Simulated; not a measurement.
A series of calculations on GaNi

Part 1: Vibrations

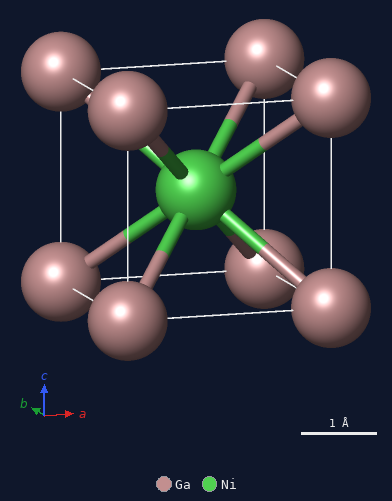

Lattice vibrations of solid GaNi, space group Pm-3m (No. 221), at the zone centre. Style: ball-and-stick. Shown: the cell of the calculation, slightly off an axis.

Method: DFT PBEsol, scalar-relativistic, plane waves, PAW. Settings: plane-wave cutoff 420 eV; k-point mesh 14 × 14 × 14; occupations fermi dirac; smearing width 0.15 eV; no spin polarisation.

The frequencies depend somewhat on the k-mesh and the smearing.

List the optical modes.

The calculation's cell holds 2 atoms, so there are 3 optical modes, in 1 level. The optical modes span T₁u. No level is unstable.

| level | symmetry | frequency (cm⁻¹) | activity |
| --- | --- | --- | --- |
| 1 | T₁u | 212 | infrared-active |

The crystal is a metal, so free carriers screen the infrared response.

The displacement patterns (one member of each degenerate set):

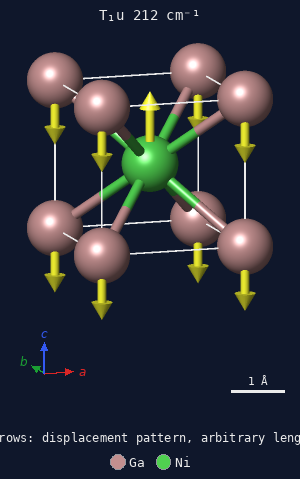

Limits of the set-up: an element that often carries a moment was run without spin polarisation.

Part 2: One mode

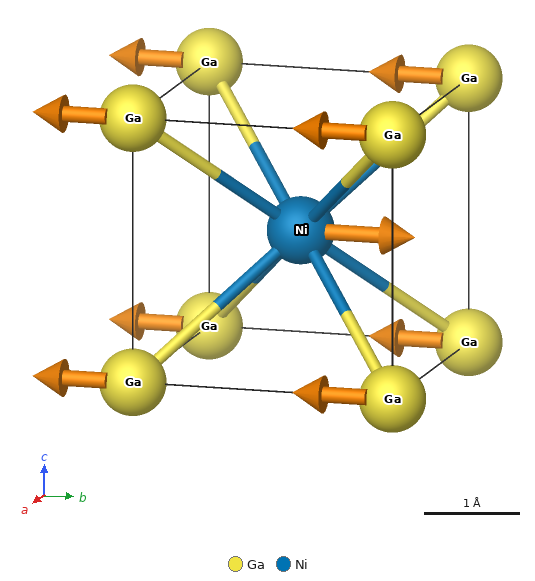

One vibrational mode of crystalline GaNi relaxed at 5 GPa at the zone centre. The orange arrows are the displacements of the atoms (eigenvector over the root of the mass), of arbitrary overall length and sign. Style: ball-and-stick. Shown: the cell of the calculation, slightly off an axis.

These are results of an electronic-structure code, DFT PBEsol, scalar-relativistic, plane waves, PAW, not measurements. (plane-wave cutoff 420 eV; k-point mesh 14 × 14 × 14; occupations fermi dirac; smearing width 0.15 eV; target pressure 5 GPa; no spin polarisation)

The frequencies depend somewhat on the k-mesh and the smearing.

> Describe the mode and give its frequency.

This is the T₁u mode (triply degenerate; one member of the set is drawn) at 227 cm⁻¹, the only optical level, infrared-active by symmetry. The Ni sublattice moves against the Ga sublattice, along b; the kinetic energy is shared as Ni 54 %, Ga 46 %. The crystal is a metal, so free carriers screen the infrared response.

Limits of the set-up: an element that often carries a moment was run without spin polarisation.

Part 3: One mode

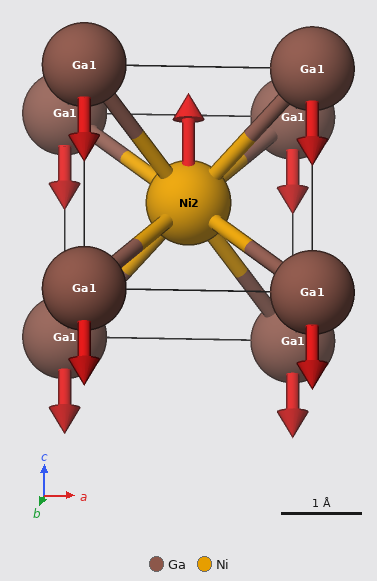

One vibrational mode of crystalline GaNi at 1.02 times its rest volume at the zone centre. The red arrows are the displacements of the atoms (eigenvector over the root of the mass), of arbitrary overall length and sign. The picture is a ball-and-stick view of the cell of the calculation, seen from a free direction.

All numbers below come from an electronic-structure code, DFT PBEsol, scalar-relativistic, plane waves, PAW.

Input
```yaml
crystal:
  lattice:
    - [2.8934622255, 0.0, 0.0]
    - [0.0, 2.8934622255, 0.0]
    - [0.0, 0.0, 2.8934622255]
  atoms:
    - { symbol: Ga, position: [0.0, 0.0, 0.0] }
    - { symbol: Ni, position: [0.5, 0.5, 0.5] }
basis:
  ecutwfc: 420
kpoints:
  mp_grid: { grid: [14, 14, 14] }
hamiltonian:
  xc: pbesol
scf:
  occupations: { method: fermi_dirac, width: 0.15 }
output:
  eigenvalues: true
phonons:
  method: dfpt
  eigenvectors: true
```

Command:
```bash
dft run input.yaml --threads 1 --pin off --max-ram 3072MiB --backend cpu --events-out ev --progress --plain --runs-dir out
```

The frequencies depend somewhat on the k-mesh and the smearing.

Give the symmetry, activity and frequency of this mode.

This is the T₁u mode (triply degenerate; one member of the set is drawn) at 202 cm⁻¹, the only optical level, infrared-active by symmetry. The Ni sublattice moves against the Ga sublattice, along c; the kinetic energy is shared as Ni 54 %, Ga 46 %. The crystal is a metal, so free carriers screen the infrared response.

Limits of the set-up: an element that often carries a moment was run without spin polarisation.

Part 4: Softest mode

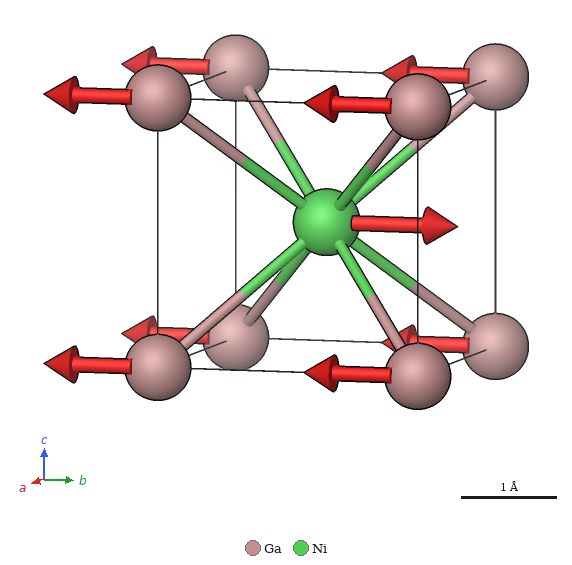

The lowest optical mode of crystalline GaNi at 0.98 times its rest volume, space group Pm-3m (No. 221), at the zone centre. The red arrows are the displacements of the atoms (eigenvector over the root of the mass), of arbitrary overall length and sign. The picture is a ball-and-stick view of the cell of the calculation, seen slightly off an axis.

Level of theory: DFT PBEsol, scalar-relativistic, plane waves, PAW.

Input file:
```yaml
crystal:
  lattice:
    - [2.8551337095, 0.0, 0.0]
    - [0.0, 2.8551337095, 0.0]
    - [0.0, 0.0, 2.8551337095]
  atoms:
    - { symbol: Ga, position: [0.0, 0.0, 0.0] }
    - { symbol: Ni, position: [0.5, 0.5, 0.5] }
basis:
  ecutwfc: 420
kpoints:
  mp_grid: { grid: [14, 14, 14] }
hamiltonian:
  xc: pbesol
scf:
  occupations: { method: fermi_dirac, width: 0.15 }
output:
  eigenvalues: true
phonons:
  method: dfpt
  eigenvectors: true
```

Command:
```bash
dft run input.yaml --threads 1 --pin off --max-ram 3072MiB --backend cpu --events-out ev --progress --plain --runs-dir out
```

The frequencies depend somewhat on the k-mesh and the smearing.

Is the structure stable against all modes at this point?

Answer. Yes: this softest mode has a real frequency, and so have all others here. That speaks for this wave vector alone: the rest of the zone wasn't checked in this run. This is the T₁u mode (triply degenerate; one member of the set is drawn) at 223 cm⁻¹, the only optical level, infrared-active by symmetry. The Ni sublattice moves against the Ga sublattice, along b; the kinetic energy is shared as Ni 54 %, Ga 46 %. The crystal is a metal, so free carriers screen the infrared response.

Limits of the set-up: an element that often carries a moment was run without spin polarisation.

Cost: 4 timed runs behind this (PBEsol phonon) took 25 to 40 s of wall time each, on one thread of Arm Neoverse V1 or Intel Xeon Platinum 8488C (Sapphire Rapids). The hosts were shared, so the times are rough. The program was a development build.
